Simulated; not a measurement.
The coordinates of a crystal:

```
K Cu O
1.0
     4.41832    0.00000    0.00000
     0.00000   11.87992    0.00000
     0.00000    0.00000    5.47993
K Cu O
4 4 8
Direct
  0.00000 0.30000 0.25000
  0.50000 0.20000 0.75000
  0.50000 0.80000 0.25000
  0.00000 0.70000 0.75000
  0.00000 0.00000 0.25000
  0.00000 0.00000 0.75000
  0.50000 0.50000 0.25000
  0.50000 0.50000 0.75000
  0.00000 0.10600 0.00000
  0.50000 0.39400 0.50000
  0.50000 0.39400 0.00000
  0.00000 0.10600 0.50000
  0.50000 0.60600 0.00000
  0.00000 0.89400 0.50000
  0.00000 0.89400 0.00000
  0.50000 0.60600 0.50000
```

Describe what this structure looks like.

Answer. The material is KCuO₂. Its lattice is base-centred orthorhombic, its space group Cmcm (No. 63). The cell comprises 4 formula units: 4 K, 4 Cu, 8 O. The polyhedra are CuO4 squares; they share edges. The neighbours of K are six O at 2.68 to 2.83 Å. Cu bonds to four O in a square planar arrangement at 1.86 Å. Around each O lie three K and two Cu in a distorted trigonal bipyramidal arrangement (2.68 to 2.83 Å to K, 1.86 Å to Cu). Not all metal-metal contacts are counted. With all bonds counted the structure is a three-dimensional framework. Leaving out the bonds to K, what remains is CuO2 chains along [001].

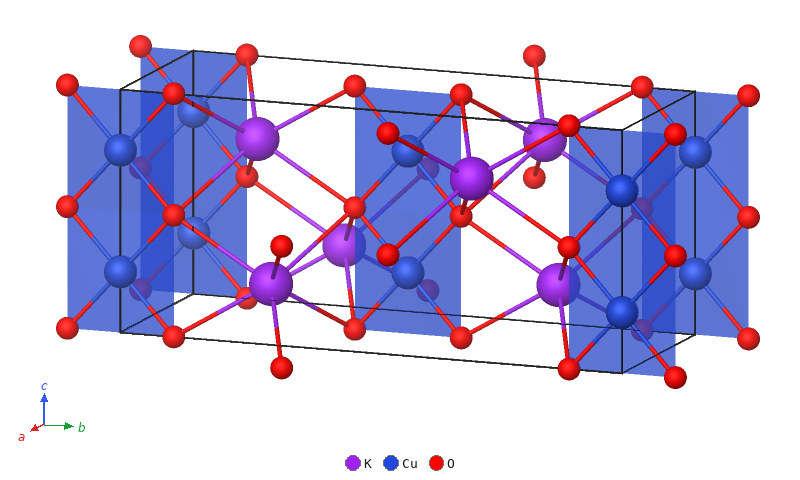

A polyhedral picture of a crystal structure, seen slightly off an axis. Thin lines show the conventional unit cell, with boundary atoms drawn in all their periodic places. A few atoms beyond the faces are included.

Provenance: a structure as deposited in the Crystallography Open Database, scaled to 103.4 % of the listed volume; not relaxed. A calculation with the program used it as input.

At this level of theory the cell isn't at rest (stretched, at -4 GPa and force components up to 0.9 eV/Å), so its distances can differ from those at equilibrium, the more so the softer the solid.

Timing: the run behind this (8 atoms in its input) took 4 min (wall time) on one thread (processor not recorded). The program was a development build.
